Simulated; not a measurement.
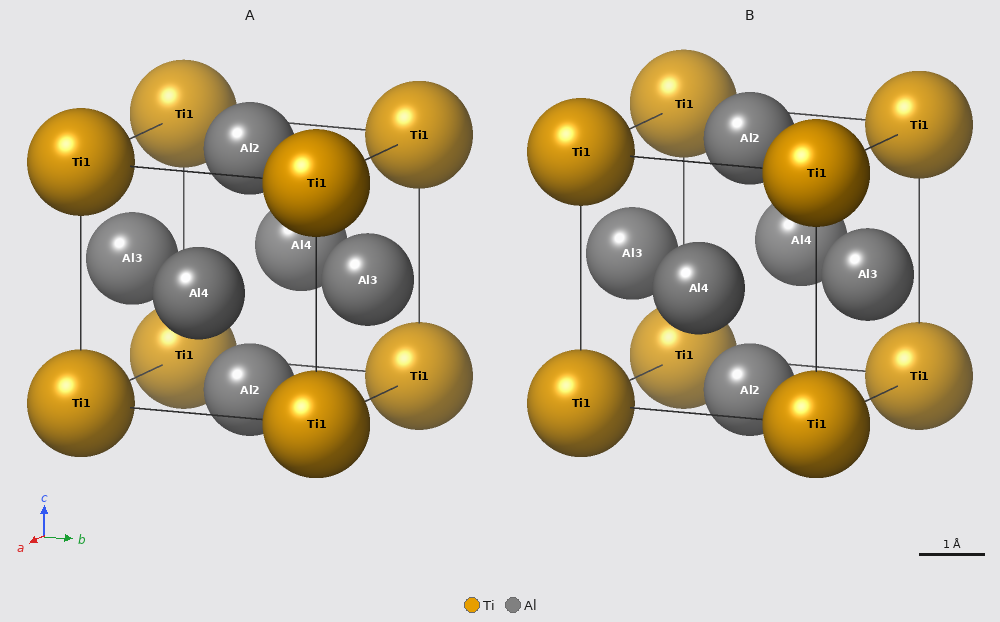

Two geometries of a crystal of TiAl3 (set up in Pm-3m): one is the relaxed structure, the other was perturbed away from it. A spheres-only model of the cell of the calculation, seen slightly off an axis.

Method: DFT r2SCAN, scalar-relativistic, plane waves, PAW. Set-up: plane-wave cutoff 500 eV; k-point mesh 14 × 14 × 14; occupations gaussian; smearing width 0.1 eV; no spin polarisation.

Q: Which is the distorted one, and what does the distortion cost?

A: Structure A is the perturbed one. Strain along c alone, −4.0 %, is applied. Symmetry leaves the atoms no freedom, so this is a single point. Among the bonded contacts that change: Al–Ti 2.797 → 2.742 to 2.797 Å, Al–Al 2.797 → 2.742 to 2.797 Å. The space group (tolerance 0.01 Å) goes from Pm-3m (No. 221) to P4/mmm (No. 123). It costs 16.9 meV per atom. The pressure goes from 0.0 to 5.3 GPa. The principal stresses (compression positive) are 9.2 GPa along c and 3.3 GPa across it. All forces vanish by symmetry.

Timing: of two of the runs behind this (r2SCAN single point; inputs of 4 atoms), the shorter took 4.8 s of wall time and the longer 77 s, on one thread of AMD EPYC 9R45 (Zen 5) or Intel Xeon at 2.5 GHz (Skylake/Cascade Lake). The hosts were shared with other jobs. The program was a development build.
